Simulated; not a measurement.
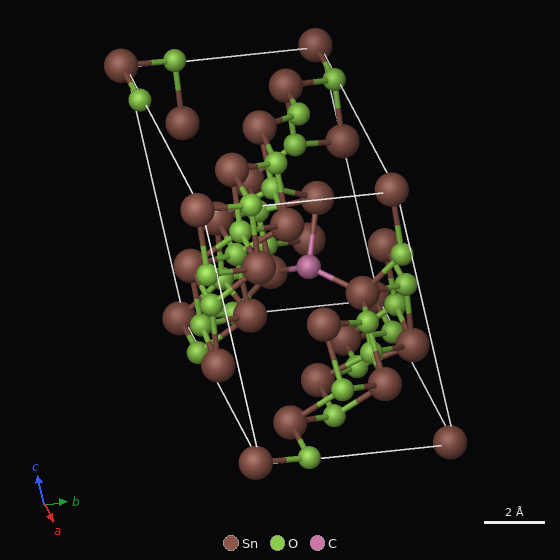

View from a general direction, drawn as a ball-and-stick model. The frame is the supercell; atoms at its boundary are shown with their periodic copies. The host is SnO, in a cell of 32 sites, and the cell carries a charge of +1.

How does this supercell depart from the perfect host?

An interstitial carbon atom. It is bonded to three Sn at about 2.1 to 2.4 Å.

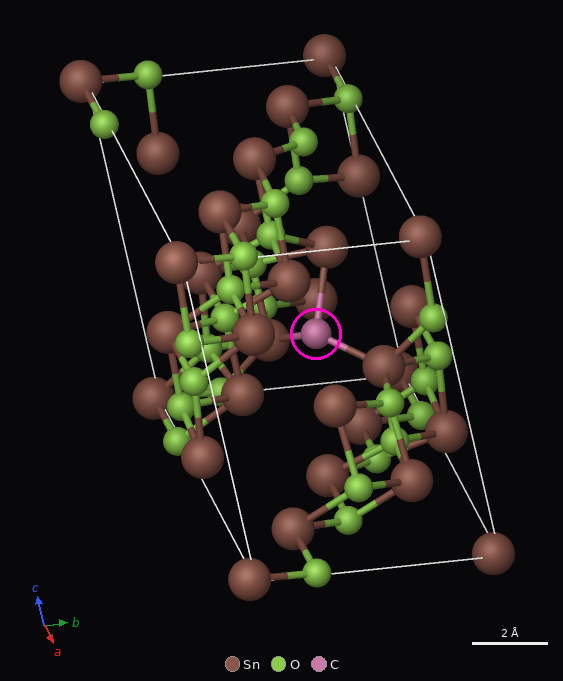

The same cell with a ring at the defect's site.

The model was built from a structure listed in the Materials Project, repeated into a supercell with a point defect put in. Earlier steps of the study, as a rule a relaxation of our own, may have changed the cell and positions, so they can lie some per cent off the listed ones. It was set up as input for a calculation with the program.

The PBE relaxation behind this (33 atoms in its input) was stopped at its time limit after 22 min of wall time on 4 threads of Intel Xeon Platinum 8375C (Ice Lake), with a peak memory of 4.1 GiB. The machine was shared, and the program was a development build.
